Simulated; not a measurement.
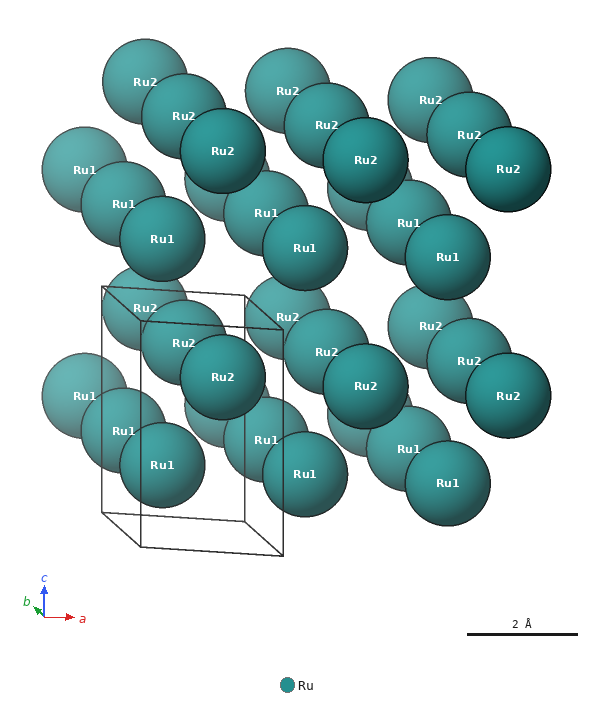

The structure (spheres-only view of the cell of the calculation, repeated 3 × 3 × 2, seen slightly off an axis; atoms are numbered from 1 in the order of the input).

## Ru: a failed or faulty run and its cure

System: Ru (2 atoms in the cell).
Method of run A: DFT, PBEsol, plane waves, PAW, no spin polarisation.

The structure derives from an entry of the Crystallography Open Database. The run did not end well. Text and figures count atoms from 1; the logs count them from 0 in places.

Input file, run A:
```yaml
crystal:
  lattice:
    - [2.6895239996, 0.0, 0.0]
    - [-1.3447619998, 2.3291961077, 0.0]
    - [0.0, 0.0, 4.2519209508]
  atoms:
    - { symbol: Ru, position: [0.3333333333, 0.6666666667, 0.2735187815] }
    - { symbol: Ru, position: [0.6666666667, 0.3333333333, 0.7264812185] }
basis:
  ecutwfc: 420
kpoints:
  mp_grid: { grid: [24, 24, 14] }
hamiltonian:
  xc: pbesol
scf:
  occupations: { method: gaussian, width: 0.15 }
  max_iter: 2
output:
  forces: true
  eigenvalues: true
  stress: true
```

Launched with:
```bash
dft run input.yaml --threads 2 --pin off --max-ram 5120MiB --backend cpu --events-out ev --progress --plain --runs-dir out
```

Hardware: 2 threads of AMD EPYC (Zen 3), 189 GiB of memory available, shared host.

Output, shortened to warnings, some set-up lines, iterations and results (run A):
```
Error: did not converge after 2 iterations: dr2 = 5.56e-3 (threshold 1.00e-7), under the density mixer `msr1`, which `scf.mixing.algorithm: auto` chose by the deck's other keys (type `scf.mixing.algorithm: msr1` to keep it); raise `scf.max_iter`, which need not help a stalled SCF, or adjust the mixing (`scf.mixing`) or, under a smearing, its width (`scf.occupations.width`, in either direction: …
Basis set: ecut = 420 eV, 537 PW (Γ), exchange–correlation on 36×36×60 points (8 copies of the dense FFT grid, shifted against one another)
Symmetry: 12 space group operations
k-points: 776 of 8064
Initial density: superposition of atomic densities (neutral atoms: chi_scale 0, normalization atom), corrected by the library's trained network
[...]
SCF iter   1: F=—  HF=-11632.746611 eV  |F-HF|=—  |Δ(HF+E_count)|=         —  Δρ=1.14e-2  dr2=2.15e-2  ethr=1.77e-3  ⟨swp⟩=4.0  Hψ=145426  notcnv=0
SCF iter   2: F=—  HF=-11632.742697 eV  |F-HF|=—  |Δ(HF+E_count)|=   3.91e-3  Δρ=5.96e-3  dr2=5.56e-3  ethr=6.71e-5  ⟨swp⟩=3.0  Hψ=85705  notcnv=0
Error: did not converge after 2 iterations: dr2 = 5.56e-3 (threshold 1.00e-7), under the density mixer `msr1`, which `scf.mixing.algorithm: auto` chose by the deck's other keys (type `scf.mixing.algorithm: msr1` to keep it); raise `scf.max_iter`, which need not help a stalled SCF, or adjust the …
```

What should be changed in this input?

This input holds a deliberate fault: too few SCF iterations. The cap is below what the field needs. The run did not converge: “did not converge after 2 iterations: dr2 = 5.56e-3 (threshold 1.00e-7), under the density mixer `msr1`, which `scf.mixing.algorithm: auto` chose by the deck's other keys (type `scf.mixing.algorithm: msr1` to keep it) …” Its last values aren't those of a finished run.

A run of the same system that converges differs from this input as follows (lines with − go, lines with + come):
```diff
-  max_iter: 2
```

Output, shortened to warnings, some set-up lines, iterations and results (run B):
```
Basis set: ecut = 420 eV, 537 PW (Γ), exchange–correlation on 36×36×60 points (8 copies of the dense FFT grid, shifted against one another)
Symmetry: 12 space group operations
k-points: 776 of 8064
Initial density: superposition of atomic densities (neutral atoms: chi_scale 0, normalization atom), corrected by the library's trained network
[...]
SCF iter   1: F=—  HF=-11632.746323 eV  |F-HF|=—  |Δ(HF+E_count)|=         —  Δρ=1.14e-2  dr2=2.13e-2  ethr=1.77e-3  ⟨swp⟩=5.0  Hψ=61046  notcnv=0
SCF iter   2: F=—  HF=-11632.742680 eV  |F-HF|=—  |Δ(HF+E_count)|=   3.64e-3  Δρ=5.96e-3  dr2=5.50e-3  ethr=6.67e-5  ⟨swp⟩=2.6  Hψ=28188  notcnv=0
SCF iter   3: F=—  HF=-11632.741637 eV  |F-HF|=—  |Δ(HF+E_count)|=   1.04e-3  Δρ=4.39e-4  dr2=5.24e-5  ethr=1.72e-5  ⟨swp⟩=2.0  Hψ=21656  notcnv=0
SCF iter   4: F=—  HF=-11632.741690 eV  |F-HF|=—  |Δ(HF+E_count)|=   5.28e-5  Δρ=4.26e-4  dr2=1.41e-4  ethr=1.64e-7  ⟨swp⟩=2.0  Hψ=28201  notcnv=0
SCF iter   5: F=—  HF=-11632.741653 eV  |F-HF|=—  |Δ(HF+E_count)|=   3.66e-5  Δρ=5.95e-5  dr2=7.53e-7  ethr=1.64e-7  ⟨swp⟩=2.0  Hψ=22110  notcnv=0
SCF iter   6: F=-11632.741653 eV  HF=-11632.741653 eV  |F-HF|=6.04e-9  |Δ(HF+E_count)|=   1.48e-7  Δρ=9.33e-6  dr2=1.14e-8  ethr=3.13e-10  ⟨swp⟩=6.3  Hψ=73357  notcnv=0
SCF 1 converged in 6 iterations: F = -11632.741653 eV  dr2 = 1.14e-8
SCF converged after 6 iterations
Free energy (F): -11632.741653 eV
Harris-Foulkes:  -11632.741653 eV  (|F-HF|=6.04e-9)
Internal energy: -11632.721709 eV  (E = F + TS)
E sigma→0 (E₀):  -11632.731681 eV
Entropy (-TS):   -0.019944 eV (-9.972 meV/atom)
Fermi energy:    24.003137 eV
--- Per-component energies (eV) ---
  E_band       = -94.984489
  E_kinetic    = 1031.544034
  E_local      = -2538.819281  (includes V_loc(G=0)·N_el)
  E_nonlocal   = 690.046917
  E_hartree    = 823.185348
  E_xc         = -380.136583
  E_vxc        = -478.943189  (∫ρ·V_xc dr)
  E_paw        = -6799.150142  (= ΣΔE_a)
  E_vpaw       = -445.186924  (= ΣTr[D̂ρ^β])
  E_aug_tail   = -0.000375  (compensation charges beyond the density's cutoff)
  E_ewald      = -4459.898219
  E_core_change = 0.506592  (= ΣΔE_core)
  E_smearing   = -0.019944  (= −TS)
  E_closure    = -0.000000  (closes the sum)
  Σ components = -11632.741653   (vs F -11632.741653, Δ=0.00e0)
--- Forces (eV/Å), atoms counted from 1 ---
  atom   1  Ru    -0.00000000    -0.00000000    -2.89257957
  atom   2  Ru     0.00000000     0.00000000     2.89257957
  max |Σ_I F_I| component: 0.00e0 eV/Å
--- Stress (GPa, compression-positive) ---
        4.622070       0.000000       0.000000
        0.000000       4.622070       0.000000
        0.000000       0.000000      14.783715
  P = ⅓ Tr σ = 8.0093 GPa (80.093 kbar)
```

The two runs side by side:

| quantity | run A | run B |
| --- | --- | --- |
| outcome | not converged | converged |
| free energy per atom (eV) | – | −5816.3708 |
| gap on the mesh (eV) | – | 0.00 |
| pressure (GPa) | – | 8.01 |
| volume per atom (Å³) | – | 13.32 |
| largest force (eV/Å) | – | 2.893 |
| SCF iterations | – | 6 |
| irreducible k-points | – | 776 |
| plane waves at Γ | – | 537 |
| wall time (shared host) | 20 s | 20 s |
